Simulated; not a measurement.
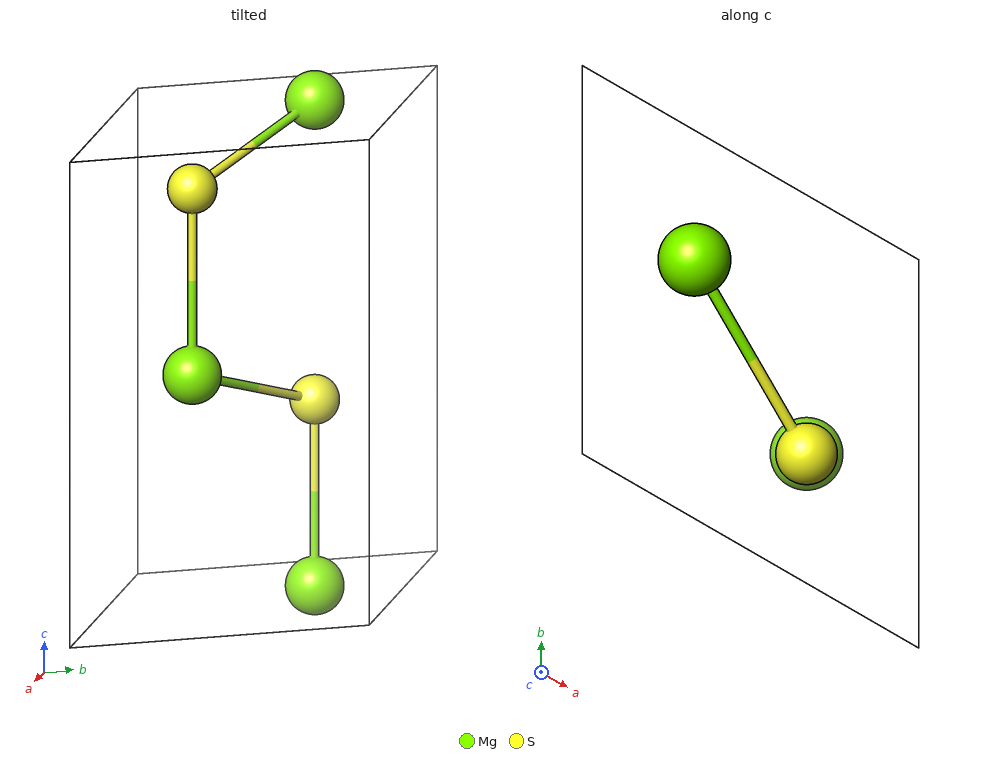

Ball-and-stick representation of a periodic structure, projected slightly off an axis and along the c axis. Thin lines show the conventional unit cell, with boundary atoms drawn in all their periodic places.

Lattice parameters: a = 4.035 Å, b = 4.035 Å, c = 6.432 Å, α = 90.00°, β = 90.00°, γ = 120.00°.

Q: Count the atoms and give the formula.

A: MgS. The cell holds 2 Mg, 2 S, counting shared atoms by their share.

Q: Give the space group.

A: P6_3mc (No. 186), with Mg on 2b and S on 2b.

Q: What is the name of this structure type?

A: Wurtzite.

Q: What kind of network do the bonds form?

A: The bonds build a three-dimensional framework.

The model was built from a structure listed in the Materials Project. Earlier steps of the study may have refined or changed the cell and positions. It went into a calculation with the program.

Timing: the PBE single point behind this (4 atoms in its input) needed 3 s (wall time) on one thread (processor not recorded). The program was a development build.
